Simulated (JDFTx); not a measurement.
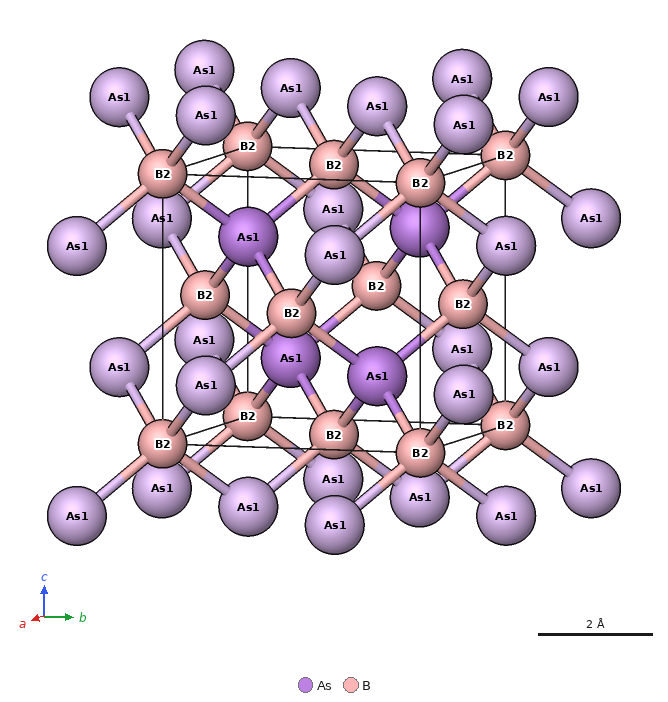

The structure (ball-and-stick view of the cell 4 times as large as that of the calculation, set on its symmetry axes, seen slightly off an axis; neighbours outside the cell are drawn fainter; atoms are numbered from 1 in the order of the input). An atom can appear more than once, as a periodic image.

**Run report: BAs, band-structure run**

System: BAs (F-43m, 2 atoms in the cell).
Method: Kohn-Sham DFT of a periodic cell, r2SCAN, SG15-PBE-1.2, no spin polarisation (JDFTx 1.7.0 (patched build)).

The structure derives from an entry of the Crystallography Open Database.

## What the program printed
```
*************** JDFTx 1.7.0 (patched build) ***************

Input parsed successfully to the following command list (including defaults):
[... the input with its defaults ...]

---------- Initializing the Grid ----------
R =
[            0      4.51361      4.51361  ]
[      4.51361            0      4.51361  ]
[      4.51361      4.51361            0  ]
unit cell volume = 183.909
G =
[  -0.696026   0.696026   0.696026  ]
[   0.696026  -0.696026   0.696026  ]
[   0.696026   0.696026  -0.696026  ]
Minimum fftbox size, Smin = [  52  52  52  ]
Chosen fftbox size, S = [  54  54  54  ]

---------- Initializing tighter grid for wavefunction operations ----------
R =
[            0      4.51361      4.51361  ]
[      4.51361            0      4.51361  ]
[      4.51361      4.51361            0  ]
unit cell volume = 183.909
G =
[  -0.696026   0.696026   0.696026  ]
[   0.696026  -0.696026   0.696026  ]
[   0.696026   0.696026  -0.696026  ]
Minimum fftbox size, Smin = [  40  40  40  ]
Chosen fftbox size, S = [  40  40  40  ]

---------- Exchange Correlation functional ----------
Initialized LibXC exchange functional 'Re-regularized SCAN exchange by Furness et al'
Initialized LibXC correlation functional 'Re-regularized SCAN correlation by Furness et al'

---------- Setting up pseudopotentials ----------
Width of ionic core gaussian charges (only for fluid interactions / plotting) set to 0

Reading pseudopotential file 'pseudo/As.upf':
  'As' pseudopotential, 'PBE' functional
  Generated using ONCVPSP code by D. R. Hamann
  5 valence electrons, 0 orbitals, 6 projectors, 602 radial grid points, with lMax = 2
  Core radius for overlap checks: 2.53 bohrs.

Reading pseudopotential file 'pseudo/B.upf':
  'B' pseudopotential, 'PBE' functional
  Generated using ONCVPSP code by D. R. Hamann
  3 valence electrons, 0 orbitals, 4 projectors, 602 radial grid points, with lMax = 1
  Core radius for overlap checks: 1.60 bohrs.

Initialized 2 species with 2 total atoms.

Folded 50 k-points by 1x1x1 to 50 k-points.

---------- Setting up k-points, bands, fillings ----------
No reducable k-points.
Computing the number of bands and number of electrons
Calculating initial fillings.
nElectrons:   8.000000   nBands: 9   nStates: 50

----- Setting up reduced wavefunction bases (one per k-point) -----
average nbasis = 2224.340 , ideal nbasis = 2222.216

---------- Setting up ewald sum ----------
Optimum gaussian width for ewald sums = 2.050004 bohr.
Real space sum over 1331 unit cells with max indices [  5  5  5  ]
Reciprocal space sum over 2197 terms with max indices [  6  6  6  ]

---------- Allocating electronic variables ----------
Reading n from file 'run.n' ... done
Reading tau from file 'run.tau' ... done
Initializing wave functions:  (No orbitals for LCAO)  bandwidth-limited random numbers

----------- Band structure minimization -------------
Minimization will be done independently for each quantum number.

---- Minimization of quantum number:     0  [ +0.0000000 +0.0000000 +0.0000000 ]  0.040000000 ----
BandDavidson: Iter:   0  Eband: +0.201892070585474
BandDavidson: Iter:   1  Eband: +0.140900645189872  dEband: -6.099143e-02
BandDavidson: Iter:   2  Eband: +0.128911979074329  dEband: -1.198867e-02
BandDavidson: Iter:   3  Eband: +0.127414511165272  dEband: -1.497468e-03
[... 644 lines of inner loops ...]
BandDavidson: Iter:  10  Eband: +0.130859651210994  dEband: -2.873422e-06
BandDavidson: Iter:  11  Eband: +0.130858707946501  dEband: -9.432645e-07
BandDavidson: Converged (dEband<1.000000e-06)
	FillingsUpdate:  mu: +0.341462443  nElectrons: 8.000000

Dumping 'bands.eigStats' ...
	eMin: -0.282110 at state 0 ( [ +0.000000 +0.000000 +0.000000 ] spin 0 )
	HOMO: +0.316219 at state 20 ( [ +0.000000 +0.000000 +0.000000 ] spin 0 )
	mu  : +0.341462
	LUMO: +0.364387 at state 6 ( [ +0.428571 +0.000000 +0.428571 ] spin 0 )
	eMax: +0.823821 at state 7 ( [ +0.500000 +0.000000 +0.500000 ] spin 0 )
	HOMO-LUMO gap: +0.048169
	Optical gap  : +0.125511 at state 20 ( [ +0.000000 +0.000000 +0.000000 ] spin 0 )
Done!
```

The run was set up as follows.

## Input
```
lattice \
    0.0000000000     4.5136108487     4.5136108487 \
    4.5136108487     0.0000000000     4.5136108487 \
    4.5136108487     4.5136108487     0.0000000000
coords-type Lattice
ion As     0.7500000000     0.7500000000     0.7500000000 1
ion B      0.0000000000     0.0000000000     0.0000000000 1

ion-species pseudo/As.upf
ion-species pseudo/B.upf
elec-cutoff 40 320
elec-ex-corr mgga-x-r2scan mgga-c-r2scan
elec-smearing Fermi 0.0018374661
elec-n-bands 9
electronic-minimize nIterations 30 energyDiffThreshold 1e-06
davidson-band-ratio 1.3
forces-output-coords Cartesian
include path.kpoints
symmetries none
fix-electron-density run.$VAR

dump-name bands.$VAR
dump End Ecomponents EigStats BandEigs Kpoints Forces
```

## File path.kpoints
```
kpoint +0.0000000000 +0.0000000000 +0.0000000000 0.020000000000
kpoint +0.0714285714 +0.0000000000 +0.0714285714 0.020000000000
kpoint +0.1428571429 +0.0000000000 +0.1428571429 0.020000000000
kpoint +0.2142857143 +0.0000000000 +0.2142857143 0.020000000000
kpoint +0.2857142857 +0.0000000000 +0.2857142857 0.020000000000
kpoint +0.3571428571 +0.0000000000 +0.3571428571 0.020000000000
kpoint +0.4285714286 +0.0000000000 +0.4285714286 0.020000000000
kpoint +0.5000000000 +0.0000000000 +0.5000000000 0.020000000000
kpoint +0.5000000000 +0.0833333333 +0.5833333333 0.020000000000
kpoint +0.5000000000 +0.1666666667 +0.6666666667 0.020000000000
kpoint +0.5000000000 +0.2500000000 +0.7500000000 0.020000000000
kpoint +0.4375000000 +0.3125000000 +0.7500000000 0.020000000000
kpoint +0.3750000000 +0.3750000000 +0.7500000000 0.020000000000
kpoint +0.3281250000 +0.3281250000 +0.6562500000 0.020000000000
kpoint +0.2812500000 +0.2812500000 +0.5625000000 0.020000000000
kpoint +0.2343750000 +0.2343750000 +0.4687500000 0.020000000000
kpoint +0.1875000000 +0.1875000000 +0.3750000000 0.020000000000
kpoint +0.1406250000 +0.1406250000 +0.2812500000 0.020000000000
kpoint +0.0937500000 +0.0937500000 +0.1875000000 0.020000000000
kpoint +0.0468750000 +0.0468750000 +0.0937500000 0.020000000000
kpoint +0.0000000000 +0.0000000000 +0.0000000000 0.020000000000
kpoint +0.0833333333 +0.0833333333 +0.0833333333 0.020000000000
kpoint +0.1666666667 +0.1666666667 +0.1666666667 0.020000000000
kpoint +0.2500000000 +0.2500000000 +0.2500000000 0.020000000000
kpoint +0.3333333333 +0.3333333333 +0.3333333333 0.020000000000
kpoint +0.4166666667 +0.4166666667 +0.4166666667 0.020000000000
kpoint +0.5000000000 +0.5000000000 +0.5000000000 0.020000000000
kpoint +0.5250000000 +0.4500000000 +0.5250000000 0.020000000000
kpoint +0.5500000000 +0.4000000000 +0.5500000000 0.020000000000
kpoint +0.5750000000 +0.3500000000 +0.5750000000 0.020000000000
kpoint +0.6000000000 +0.3000000000 +0.6000000000 0.020000000000
kpoint +0.6250000000 +0.2500000000 +0.6250000000 0.020000000000
kpoint +0.5625000000 +0.2500000000 +0.6875000000 0.020000000000
kpoint +0.5000000000 +0.2500000000 +0.7500000000 0.020000000000
kpoint +0.5000000000 +0.2916666667 +0.7083333333 0.020000000000
kpoint +0.5000000000 +0.3333333333 +0.6666666667 0.020000000000
kpoint +0.5000000000 +0.3750000000 +0.6250000000 0.020000000000
kpoint +0.5000000000 +0.4166666667 +0.5833333333 0.020000000000
kpoint +0.5000000000 +0.4583333333 +0.5416666667 0.020000000000
kpoint +0.5000000000 +0.5000000000 +0.5000000000 0.020000000000
kpoint +0.4791666667 +0.4791666667 +0.5416666667 0.020000000000
kpoint +0.4583333333 +0.4583333333 +0.5833333333 0.020000000000
kpoint +0.4375000000 +0.4375000000 +0.6250000000 0.020000000000
kpoint +0.4166666667 +0.4166666667 +0.6666666667 0.020000000000
kpoint +0.3958333333 +0.3958333333 +0.7083333333 0.020000000000
kpoint +0.3750000000 +0.3750000000 +0.7500000000 0.020000000000
kpoint +0.6250000000 +0.2500000000 +0.6250000000 0.020000000000
kpoint +0.5833333333 +0.1666666667 +0.5833333333 0.020000000000
kpoint +0.5416666667 +0.0833333333 +0.5416666667 0.020000000000
kpoint +0.5000000000 +0.0000000000 +0.5000000000 0.020000000000
```

Launch command:
```bash
jdftx -c 1 -i bands.in -o bands.out
```

## Summary

- outcome: converged
- space group (tolerance 0.01 Å): F-43m (216)
- electrons treated: 8
- gap on the band path: 1.31 eV
- hardware: 1 thread of Intel Xeon (Granite Rapids), 128 GiB of memory available, shared host
- wall time: 19 s
- peak memory: 0.08 GiB

## Notes

Points of doubt noted for this run: metagga forces on grid.
